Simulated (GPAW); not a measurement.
# MnS (F-43m) in GPAW: convergence with k mesh

Aim: find how far k mesh must go before the results for MnS settle, at r2SCAN. This setting moves, with any that are tied to it; all else stays.

Everything below comes from runs of GPAW 26.7.0. Logs are shortened: lines on timing, memory, paths and dates and some standing lists are left out, and cuts for length are marked. The log counts tension as positive stress, the text compression.

### 1 The structure

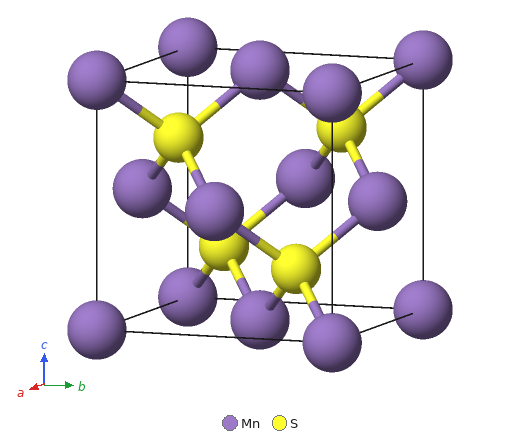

The structure, seen slightly off an axis (manganese light purple, sulfur yellow).

The cell is a database's computed one.

### 2 With k mesh 2 × 2 × 2

run.py reads:

```python
from ase.dft.bandgap import bandgap
from ase.io import read, write
from ase.units import GPa
from gpaw import GPAW, PW

atoms = read('POSCAR')
atoms.set_initial_magnetic_moments([4.0, 0.0])

calc = GPAW(mode=PW(600),
            xc='MGGA_X_R2SCAN+MGGA_C_R2SCAN',
            kpts={'size': (2, 2, 2), 'gamma': True},
            occupations={'name': 'fermi-dirac', 'width': 0.05},
            nbands=21,
            convergence={'density': 1e-05, 'energy': 1e-05},
            maxiter=100,
            txt='gpaw.txt')
atoms.calc = calc
energy = atoms.get_potential_energy()
forces = atoms.get_forces()
stress = atoms.get_stress()
calc.write('gs.gpw')
write('result.traj', atoms)
print(f'Energy: {energy:.6f} eV')
print('Forces (eV/A):')
print(forces.round(4))
print('Stress (GPa):', (stress / GPa).round(3))
print('Moments:', calc.get_magnetic_moments().round(3))
print('Fermi level:', round(calc.get_fermi_level(), 4), 'eV')
print(f'Gap: {bandgap(calc)[0]:.4f} eV, direct: {bandgap(calc, direct=True)[0]:.4f} eV')
```

POSCAR reads:

```
MnS
1.0
    0.0000000000      2.4734634191      2.4734634191
    2.4734634191      0.0000000000      2.4734634191
    2.4734634191      2.4734634191      0.0000000000
Mn S
1 1
Direct
    0.0000000000      0.0000000000      0.0000000000
    0.7500000000      0.7500000000      0.7500000000
```

Potentials or basis: GPAW PAW data sets (gpaw-data 1.2.1), pw.

Launch:

```bash
OMP_NUM_THREADS=1 python run.py
```

Run time: 15 s. Hardware: 1 thread of Arm Neoverse V1, shared host; peak memory 0.24 GiB.

Results:

| Property | Result |
| --- | --- |
| Free energy | -22.9958 eV |
| Pressure | 42.5 GPa |
| Band gap on the k mesh | none (metal or under the smearing width) |
| Net moment | 4.25 μB per cell |
| Site moments | Mn +3.73; S +0.14 μB |

### 3 With k mesh 3 × 3 × 3

run.py: that of step 2 with these lines changed.

```diff
@@ -10,3 +10,3 @@
             xc='MGGA_X_R2SCAN+MGGA_C_R2SCAN',
-            kpts={'size': (2, 2, 2), 'gamma': True},
+            kpts={'size': (3, 3, 3), 'gamma': True},
             occupations={'name': 'fermi-dirac', 'width': 0.05},
```

POSCAR is that of step 2.

Potentials or basis: GPAW PAW data sets (gpaw-data 1.2.1), pw.

Launch:

```bash
OMP_NUM_THREADS=1 python run.py
```

Run time: 16 s. Hardware: 1 thread of Arm Neoverse V1, shared host; peak memory 0.24 GiB.

What came out:

```yaml
Free_energy: -23.4093 eV
Pressure: 32.0 GPa
Band_gap_on_the_k_mesh: none (metal or under the smearing width)
Net_moment: 3.59 μB per cell
Site_moments: Mn +3.33; S -0.00 μB
```

### 4 With k mesh 4 × 4 × 4

run.py: that of step 3 with these lines changed.

```diff
@@ -10,3 +10,3 @@
             xc='MGGA_X_R2SCAN+MGGA_C_R2SCAN',
-            kpts={'size': (3, 3, 3), 'gamma': True},
+            kpts={'size': (4, 4, 4), 'gamma': True},
             occupations={'name': 'fermi-dirac', 'width': 0.05},
```

POSCAR is that of step 3.

Launch:

```bash
OMP_NUM_THREADS=1 python run.py
```

Wall time 30 s (1 thread of Arm Neoverse V1, shared host); peak memory 0.25 GiB.

Results:

```yaml
Free_energy: -23.2656 eV
Pressure: 33.3 GPa
Band_gap_on_the_k_mesh: none (metal or under the smearing width)
Net_moment: 3.65 μB per cell
Site_moments: Mn +3.37; S +0.01 μB
```

### 5 With k mesh 5 × 5 × 5

run.py: that of step 4 with these lines changed.

```diff
@@ -10,3 +10,3 @@
             xc='MGGA_X_R2SCAN+MGGA_C_R2SCAN',
-            kpts={'size': (4, 4, 4), 'gamma': True},
+            kpts={'size': (5, 5, 5), 'gamma': True},
             occupations={'name': 'fermi-dirac', 'width': 0.05},
```

POSCAR is that of step 4.

Launch:

```bash
OMP_NUM_THREADS=1 python run.py
```

It took 46 s on 1 thread of Arm Neoverse V1, shared host; peak memory 0.25 GiB.

It converged, with:

- Free energy: -23.2281 eV
- Pressure: 30.8 GPa
- Band gap on the k mesh: none (metal or under the smearing width)
- Net moment: 3.47 μB per cell
- Site moments: Mn +3.23; S +0.00 μB

### 6 With k mesh 6 × 6 × 6

run.py: that of step 5 with these lines changed.

```diff
@@ -10,3 +10,3 @@
             xc='MGGA_X_R2SCAN+MGGA_C_R2SCAN',
-            kpts={'size': (5, 5, 5), 'gamma': True},
+            kpts={'size': (6, 6, 6), 'gamma': True},
             occupations={'name': 'fermi-dirac', 'width': 0.05},
```

POSCAR is that of step 5.

Potentials or basis: GPAW PAW data sets (gpaw-data 1.2.1), pw.

Launch:

```bash
OMP_NUM_THREADS=1 python run.py
```

Wall time 50 s (1 thread of Arm Neoverse V1, shared host); peak memory 0.26 GiB.

Results (log left out):

```
Free energy            : -23.2408 eV
Pressure               : 34.1 GPa
Band gap on the k mesh : none (metal or under the smearing width)
Net moment             : 3.69 μB per cell
Site moments           : Mn +3.40; S +0.02 μB
```

### 7 With k mesh 7 × 7 × 7

run.py: that of step 6 with these lines changed.

```diff
@@ -10,3 +10,3 @@
             xc='MGGA_X_R2SCAN+MGGA_C_R2SCAN',
-            kpts={'size': (6, 6, 6), 'gamma': True},
+            kpts={'size': (7, 7, 7), 'gamma': True},
             occupations={'name': 'fermi-dirac', 'width': 0.05},
```

POSCAR is that of step 6.

Launch:

```bash
OMP_NUM_THREADS=1 python run.py
```

Run time: 63 s. Hardware: 1 thread of Arm Neoverse V1, shared host; peak memory 0.26 GiB.

The run converged. Its results:

```yaml
Free_energy: -23.2345 eV
Pressure: 33.8 GPa
Band_gap_on_the_k_mesh: none (metal or under the smearing width)
Net_moment: 3.66 μB per cell
Site_moments: Mn +3.37; S +0.02 μB
```

### 8 With k mesh 8 × 8 × 8

run.py: that of step 7 with these lines changed.

```diff
@@ -10,3 +10,3 @@
             xc='MGGA_X_R2SCAN+MGGA_C_R2SCAN',
-            kpts={'size': (7, 7, 7), 'gamma': True},
+            kpts={'size': (8, 8, 8), 'gamma': True},
             occupations={'name': 'fermi-dirac', 'width': 0.05},
```

POSCAR is that of step 7.

Launch:

```bash
OMP_NUM_THREADS=1 python run.py
```

Wall time 89 s (1 thread of Arm Neoverse V1, shared host); peak memory 0.27 GiB.

The run converged. Its results:

| Item | Value |
| --- | --- |
| Free energy | -23.2365 eV |
| Pressure | 34.4 GPa |
| Band gap on the k mesh | none (metal or under the smearing width) |
| Net moment | 3.70 μB per cell |
| Site moments | Mn +3.40; S +0.02 μB |

### 9 With k mesh 10 × 10 × 10

run.py: that of step 8 with these lines changed.

```diff
@@ -10,3 +10,3 @@
             xc='MGGA_X_R2SCAN+MGGA_C_R2SCAN',
-            kpts={'size': (8, 8, 8), 'gamma': True},
+            kpts={'size': (10, 10, 10), 'gamma': True},
             occupations={'name': 'fermi-dirac', 'width': 0.05},
```

POSCAR is that of step 8.

Potentials or basis: GPAW PAW data sets (gpaw-data 1.2.1), pw.

Launch:

```bash
OMP_NUM_THREADS=1 python run.py
```

Wall time 2.3 min (1 thread of Arm Neoverse V1, shared host); peak memory 0.28 GiB.

Results (log left out):

| Quantity | Value |
| --- | --- |
| Free energy | -23.2352 eV |
| Pressure | 34.1 GPa |
| Band gap on the k mesh | none (metal or under the smearing width) |
| Net moment | 3.68 μB per cell |
| Site moments | Mn +3.38; S +0.02 μB |

### 10 With k mesh 12 × 12 × 12

run.py: that of step 9 with these lines changed.

```diff
@@ -10,3 +10,3 @@
             xc='MGGA_X_R2SCAN+MGGA_C_R2SCAN',
-            kpts={'size': (10, 10, 10), 'gamma': True},
+            kpts={'size': (12, 12, 12), 'gamma': True},
             occupations={'name': 'fermi-dirac', 'width': 0.05},
```

POSCAR is that of step 9.

Potentials or basis: GPAW PAW data sets (gpaw-data 1.2.1), pw.

Launch:

```bash
OMP_NUM_THREADS=1 python run.py
```

gpaw.txt:

```text
__  _  _
 | _ |_)|_||  |
 |__||  | ||/\| - 26.7.0

Input parameters:
  mode=PW(ecut=600.0),
  convergence={'density': 1e-05, 'energy': 1e-05},
  kpts=MonkhorstPack(size=(12, 12, 12), gamma=True),
  maxiter=100,
  nbands=21,
  occupations=Occupations(name='fermi-dirac', width=0.05),
  xc=XC(name='MGGA_X_R2SCAN+MGGA_C_R2SCAN')

Diagonalizing LCAO Hamiltonian
Converting LCAO to pw mode

                   S

       Mn

Atoms  # Å, Bohr magnetons
|   | symbol |        x |        y |        z |    initial magnetic moments |
|---|--------|----------|----------|----------|-----------------------------|
| 0 |     Mn | 0.000000 | 0.000000 | 0.000000 | ( 0.0000,  0.0000,  4.0000) |
| 1 |      S | 3.710195 | 3.710195 | 3.710195 | ( 0.0000,  0.0000,  0.0000) |

Unit cell  # Å
| periodic |        x |        y |        z |  lengths |    angles |
|----------|----------|----------|----------|----------|-----------|
|      yes | 0.000000 | 2.473463 | 2.473463 | 3.498006 | 60.000000 |
|      yes | 2.473463 | 0.000000 | 2.473463 | 3.498006 | 60.000000 |
|      yes | 2.473463 | 2.473463 | 0.000000 | 3.498006 | 60.000000 |

Number of symmetries: 24
Symmetry operations  # r_c * U_cc + t_c -> r_c
|    | kind |            matrix            |
|----|------|------------------------------|
|  0 |  E   |  1, 0, 0,  0, 1, 0,  0, 0, 1 |
|  1 |  σ   |  1, 0, 0,  0, 0, 1,  0, 1, 0 |
|  2 |  σ   |  1, 0,-1,  0, 1,-1,  0, 0,-1 |
|  3 |  C3  |  1, 0,-1,  0, 0,-1,  0, 1,-1 |
|  4 |  C3  |  1,-1, 0,  0,-1, 1,  0,-1, 0 |
|  5 |  σ   |  1,-1, 0,  0,-1, 0,  0,-1, 1 |
|  6 |  σ   |  0, 1, 0,  1, 0, 0,  0, 0, 1 |
|  7 |  C3  |  0, 1, 0,  0, 0, 1,  1, 0, 0 |
|  8 |  C2  |  0, 1,-1,  1, 0,-1,  0, 0,-1 |
|  9 |  S4  |  0, 1,-1,  0, 0,-1,  1, 0,-1 |
| 10 |  C3  |  0, 0, 1,  1, 0, 0,  0, 1, 0 |
| 11 |  σ   |  0, 0, 1,  0, 1, 0,  1, 0, 0 |
| 12 |  S4  |  0, 0,-1,  1, 0,-1,  0, 1,-1 |
| 13 |  C3  |  0, 0,-1,  0, 1,-1,  1, 0,-1 |
| 14 |  S4  |  0,-1, 1,  1,-1, 0,  0,-1, 0 |
| 15 |  C2  |  0,-1, 1,  0,-1, 0,  1,-1, 0 |
| 16 |  C3  |  0,-1, 0,  1,-1, 0,  0,-1, 1 |
| 17 |  S4  |  0,-1, 0,  0,-1, 1,  1,-1, 0 |
| 18 |  S4  | -1, 1, 0, -1, 0, 1, -1, 0, 0 |
| 19 |  C3  | -1, 1, 0, -1, 0, 0, -1, 0, 1 |
| 20 |  C3  | -1, 0, 1, -1, 1, 0, -1, 0, 0 |
| 21 |  S4  | -1, 0, 1, -1, 0, 0, -1, 1, 0 |
| 22 |  σ   | -1, 0, 0, -1, 1, 0, -1, 0, 1 |
| 23 |  C2  | -1, 0, 0, -1, 0, 1, -1, 1, 0 |

BZ-sampling:
  Number of BZ points: 1728
  Number of IBZ points: 72

  Monkhorst-Pack size: [12, 12, 12]
  Monkhorst-Pack shift: [0.041666666666666664, 0.041666666666666664, 0.041666666666666664]

K-points  # in reciprocal-cell coordinates
|     |                                coordinates |     weight |
|-----|--------------------------------------------|------------|
|   0 | ( -0.00000000,  -0.00000000,  -0.00000000) | 0.00057870 |
|   1 | (  0.08333333,   0.08333333,  -0.00000000) | 0.00347222 |
|   2 | (  0.08333333,   0.08333333,   0.08333333) | 0.00462963 |
|   3 | (  0.16666667,   0.08333333,   0.08333333) | 0.00694444 |
|   4 | (  0.16666667,   0.16666667,  -0.00000000) | 0.00347222 |
|   5 | (  0.16666667,   0.16666667,   0.08333333) | 0.01388889 |
|   6 | (  0.16666667,   0.16666667,   0.16666667) | 0.00462963 |
|   7 | (  0.25000000,   0.16666667,   0.08333333) | 0.01388889 |
|   8 | (  0.25000000,   0.16666667,   0.16666667) | 0.01388889 |
|   9 | (  0.25000000,   0.25000000,  -0.00000000) | 0.00347222 |
| ... |                                            |            |
|  71 | (  0.50000000,   0.50000000,   0.50000000) | 0.00231481 |

Plane wave coefficients: 1036
Cutoff: 600.0 eV

Spin-components: 2 (collinear spins)
Bands:           21
Projectors:      11
Spin-degeneracy: 1
Datatype:        complex128

Parallelization:
  kpt:    1
  domain: 1
  band:   1

Density:
  Valence electrons: 21.0
  Components: 2
  Grid points: [20 20 20]
  Charge: 0.0  # |e|

Potential:
  Grid points: [20 20 20]

species:
  Mn:
    name:    Manganese
    Z:       25.0
    valence: 15
    core:    10
    charge:  0.0  # [|e|]
    compensation charges:
      type: gauss
      rc: 0.38  # [Å]
      lmax: 2
    cutoffs:
      filter: 2.14  # [Å]
      core: 0.86  # [Å]
    projectors
    | kind |    occ | energy [eV] | rcut [Å] |
    |------|--------|-------------|----------|
    |   3s |  2.000 |     -85.859 |    1.275 |
    |   4s |  2.000 |      -5.106 |    1.275 |
    |   3p |  6.000 |     -54.597 |    1.281 |
    |   4p |  0.000 |      -1.371 |    1.281 |
    |   3d |  5.000 |      -6.771 |    1.138 |
    |    d |        |      20.441 |    1.138 |

    Using partial waves for Mn as LCAO basis

  S:
    name:    Sulfur
    Z:       16.0
    valence: 6
    core:    10
    charge:  0.0  # [|e|]
    compensation charges:
      type: gauss
      rc: 0.24  # [Å]
      lmax: 2
    cutoffs:
      filter: 1.77  # [Å]
      core: 1.66  # [Å]
    projectors
    | kind |    occ | energy [eV] | rcut [Å] |
    |------|--------|-------------|----------|
    |   3s |  2.000 |     -17.254 |    0.974 |
    |   3p |  4.000 |      -7.008 |    0.979 |
    |    s |        |       9.957 |    0.974 |
    |    p |        |      20.203 |    0.979 |
    |    d |        |       0.000 |    0.900 |

    Using partial waves for S as LCAO basis

Reference energy: -42371.707970  # eV

eigensolver:
  PPCG
  Converge bands: occupied
  niter=2

density mixing:
  MSR1-Mixer
  Pratt-step length: 0.05
  Maximum mixing coefficient: 0.75
  Old densities: 10
  SVD Regularization: 0.005
  Good broyden scale: 1.0
  Trust region scale: 1.0
  Backstep threshold: 4.0
  History deletion threshold: 6.0
  Fourier metric: weight=20.0, sigma=0.015

occupation numbers:
  Fermi-Dirac:
    width: 0.0500  # eV

poisson solver:
  ecut: 4800.0  # eV

xc functional:
  name: MGGA_X_R2SCAN+MGGA_C_R2SCAN with 2 nearest neighbor stencil

convergence criteria:
- Maximum integral of absolute [dens]ity change: 1e-05 electrons / valence electron
- Maximum [total energy] change in last 3 cyles: 1e-05 eV / valence electron
- Maximum integral of absolute [eigenst]ate change: 4e-08 eV^2 / valence electron
maximum number of iterations: 100

SCF iterations
|iter     | |      energy | eigst |  dens |  magmom |
|---------|-|-------------|-------|-------|---------|
|iter:   1| |  -27.161387 | +0.30 |       |  +4.0039|
|iter:   2| |  -23.239933 | -1.50 | -1.26 |  +3.9999|
|iter:   3| |-110545.668574 | +4.44 | -1.24 | -99.9803|
|iter:   4| |   -7.705664 | +3.63 | +1.33 |  +3.6091|
|iter:   5| |  -22.930447 | +1.14 | -0.72 |  +3.7741|
|iter:   6| |  -23.248460 | -0.81 | -1.53 |  +3.7328|
|iter:   7| |  -23.226831 | -2.62 | -1.76 |  +3.7558|
|iter:   8| |  -23.231167 | -3.19 | -2.04 |  +3.7166|
|iter:   9| |  -23.230510 | -4.45 | -2.37 |  +3.7169|
|iter:  10| |  -23.230729 | -4.42 | -2.64 |  +3.7028|
|iter:  11| |  -23.230722 | -5.13 | -3.01 |  +3.6900|
|iter:  12| |  -23.230691c| -5.87 | -3.50 |  +3.6822|
|iter:  13| |  -23.230690c| -5.99 | -3.61 |  +3.6811|
|iter:  14| |  -23.230694c| -7.04 | -3.95 |  +3.6816|
|iter:  15| |  -23.230696c| -7.56c| -4.35 |  +3.6821|
|iter:  16| |  -23.230697c| -8.26c| -5.26c|  +3.6821|

Converged in 16 steps
Energy contributions relative to reference atoms: (reference = -42371.707970)

Energy contributions:
  Kinetic:          36.121572
  Coulomb:         -29.388965
  Zero:              0.032082
  External:          0.000000
  Xc:              -29.989662
  Entropy:          -0.011449
  Spinorbit:         0.000000
  ----------------------------
  Free energy:     -23.236421
  Extrapolated:    -23.230697

dipole moment: (-7.669378, -7.669378, -7.669378)  # |e|*Ang

Total magnetic moment: (0.000000, 0.000000, 3.682120)

Local magnetic moments
|        x |        y |        z |
|----------|----------|----------|
| 0.000000 | 0.000000 | 3.386117 |  # Mn   0
| 0.000000 | 0.000000 | 0.018508 |  # S    1

Fermi level: 8.629
Eigenvalues  # (at kpt = [-0.000, -0.000, -0.000])
| band index |      eig [eV] | occ [0-1] |      eig [eV] | occ [0-1] |
|------------|---------------|-----------|---------------|-----------|
|          0 |       -76.266 |     1.000 |       -71.485 |     1.000 |
|          1 |       -43.831 |     1.000 |       -39.108 |     1.000 |
|          2 |       -43.831 |     1.000 |       -39.108 |     1.000 |
|          3 |       -43.831 |     1.000 |       -39.108 |     1.000 |
|          4 |        -8.165 |     1.000 |        -7.894 |     1.000 |
|          5 |         2.114 |     1.000 |         3.570 |     1.000 |
[... 9 lines left out ...]
|         15 |        15.596 |     0.000 |        16.775 |     0.000 |
|         16 |        15.596 |     0.000 |        16.775 |     0.000 |
|        ... |               |           |               |           |
|         20 |        24.446 |     0.000 |        25.366 |     0.000 |

No gap
No difference between direct/indirect transitions

Forces  # eV/Ang
|        x |       y |        z |
|----------|---------|----------|
| -0.00000 | 0.00000 |  0.00000 |  # Mn   0
|  0.00000 | 0.00000 | -0.00000 |  # S    1

Stress tensor  # eV/Ang^3
|         x |         y |         z |
|-----------|-----------|-----------|
| -0.212814 |  0.000000 |  0.000000 |
|  0.000000 | -0.212814 |  0.000000 |
|  0.000000 |  0.000000 | -0.212814 |

# Writing to gs.gpw (mode='')
```

Run time: 3.5 min. Hardware: 1 thread of Arm Neoverse V1, shared host; peak memory 0.31 GiB.

Results:

- Free energy: -23.2364 eV
- Pressure: 34.1 GPa
- Band gap on the k mesh: none (metal or under the smearing width)
- Net moment: 3.68 μB per cell
- Site moments: Mn +3.39; S +0.02 μB

### 11 Result

```csv
k mesh,"energy less the tightest run, at zero smearing (meV/atom)",pressure (GPa),largest site moment (μB),SCF cycles,CPU time (s),peak memory (GiB)
2 × 2 × 2,117.49,42.47,3.73,16,15,0.24
3 × 3 × 3,-87.52,31.96,3.33,15,16,0.24
4 × 4 × 4,-14.40,33.32,3.37,17,30,0.25
5 × 5 × 5,5.50,30.79,3.23,22,46,0.25
6 × 6 × 6,-2.48,34.11,3.40,16,50,0.26
7 × 7 × 7,1.26,33.76,3.37,16,63,0.26
8 × 8 × 8,-0.36,34.37,3.40,16,89,0.27
10 × 10 × 10,0.97,34.06,3.38,16,140,0.28
12 × 12 × 12,0.00,34.10,3.39,16,210,0.31
```

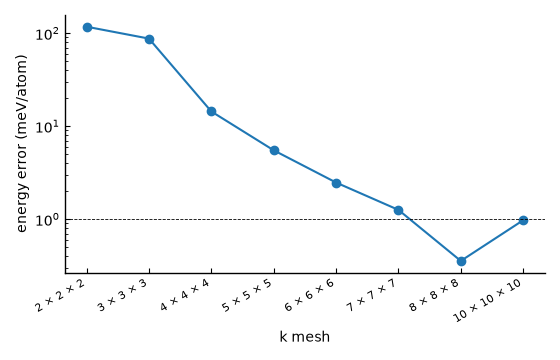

Size of the energy error against the tightest run, which is left out; errors under 0.01 meV/atom are drawn at 0.01, and the dashed line marks 1 meV/atom.

Against the tightest run, the energy stays within 1 meV/atom from 8 × 8 × 8 on; the pressure stays within 0.1 GPa from 10 × 10 × 10 on; the largest site moment stays within 0.02 μB from 6 × 6 × 6 on. Meshes of other sizes hit other points, so gaps and Fermi surfaces needn't settle smoothly. The tightest run that finished is the yardstick and may itself not be fully converged.

Caveats: a pressure of tens of GPa on the cell as given is suspect, and the run, the potentials or the cell itself is likely at fault; the PAW data sets were made with another functional, which shifts forces and pressure a little; a cell with one magnetic atom can't hold antiferromagnetic order, which such compounds often take.
